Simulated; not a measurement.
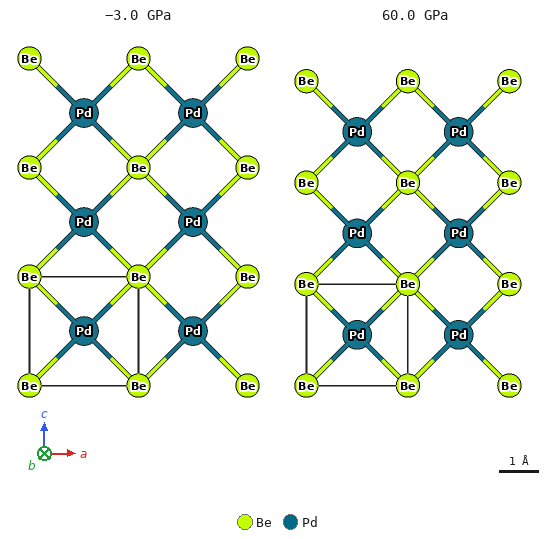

Solid BePd (set up in Pm-3m), relaxed (cell and atoms) at several target pressures. The picture shows the first and the last member. Style: ball-and-stick. Shown: the cell of the calculation, repeated 2 × 1 × 3 with one cell outlined, along the b axis.

Computed with an electronic-structure code: DFT PBEsol, scalar-relativistic, plane waves, PAW. (plane-wave cutoff 420 eV; k-point mesh 14 × 14 × 14 at −3.0 to 30.0, 16 × 16 × 16 at 60.0 GPa; occupations gaussian; smearing width 0.1 eV; no spin polarisation; cell and atoms relaxed; force threshold 0.008 eV/Å)

| pressure (GPa) | volume (Å³/atom) | a (Å) |
| --- | --- | --- |
| −3.0 | 11.128 | 2.813 |
| 0.0 | 10.948 | 2.798 |
| 3.0 | 10.783 | 2.784 |
| 8.0 | 10.537 | 2.762 |
| 15.0 | 10.238 | 2.736 |
| 30.0 | ? | ? |
| 60.0 | 8.969 | 2.618 |

**Estimate the missing row from the others, and compare with the calculation.**

Murnaghan's form V = V₀(1 + B′P/B₀)^(−1/B′), with V₀ = 10.948 Å³ from the row at zero pressure, fits the other rows with B₀ = 193 GPa and B′ = 4.16 (largest miss 0.003 Å³). At 30.0 GPa it gives 10.948 × (1 + 4.16 × 30.0/193)^(−1/4.16) = 9.711 Å³ per atom. The calculation gives 9.716 Å³/atom (a = 2.688 Å). The estimate is 0.005 Å³/atom too low. From the first member to the last: Pd–Pd 2.813 → 2.618 Å, Be–Pd 2.436 → 2.267 Å.

The whole series:

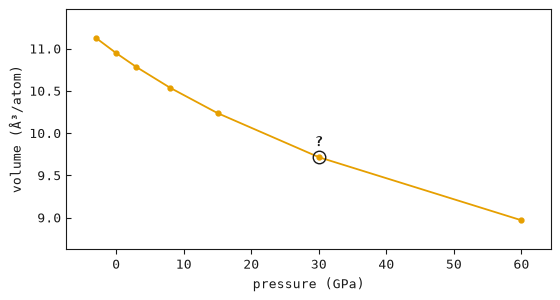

Each member starts from this one structure; whether another phase lies lower wasn't checked.

Cost: 7 of the runs behind this (inputs of 2 atoms) took 6 to 10 s of wall time each (median 9.2 s), on one thread of Arm Neoverse V1. For example: PBEsol cell relaxation, 10 s. Launch command of the longest: `dft run input.yaml --threads 1 --pin off --max-ram 2560MiB --backend cpu --events-out ev --progress --plain --runs-dir out`. The hosts were shared, and the program was a development build.
